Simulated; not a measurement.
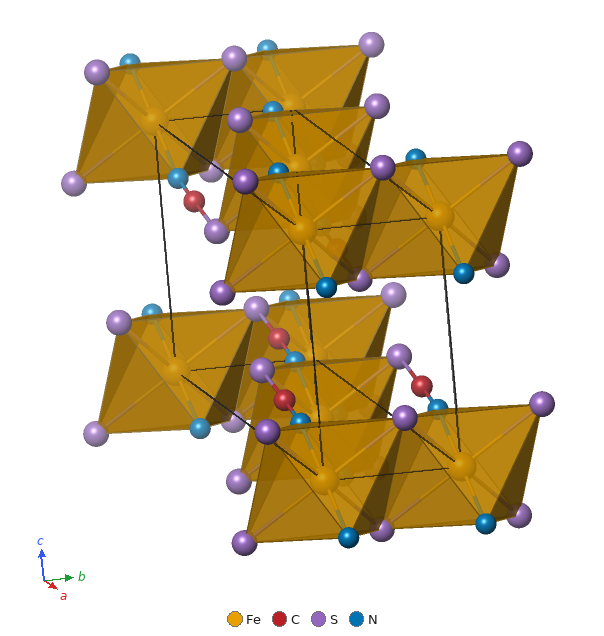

This polyhedral model is shown slightly off an axis. The conventional unit cell is drawn as a box. A few atoms beyond the faces are included.

The composition is FeC2S2N2.

How many neighbours does C have, and of what kind?

Each C has one S and one N in a nearly linear arrangement.

Give the coordination environment of N.

One Fe and one C.

How do the bonded atoms link up through the crystal?

The contacts within bonding distance build FeC2S2N2 layers parallel to (001).

Source of the structure: a structure based on an entry of the Crystallography Open Database. The geometry comes from a coarse first relaxation with DFT PBE+D3(BJ), scalar-relativistic, plane waves, PAW.

Run time: the PBE+D3(BJ) cell relaxation behind this (7 atoms in its input) took 80 s (wall time) on 2 threads of Arm Neoverse V1, with a peak memory of 0.62 GiB. The host was shared, and the program was a development build.
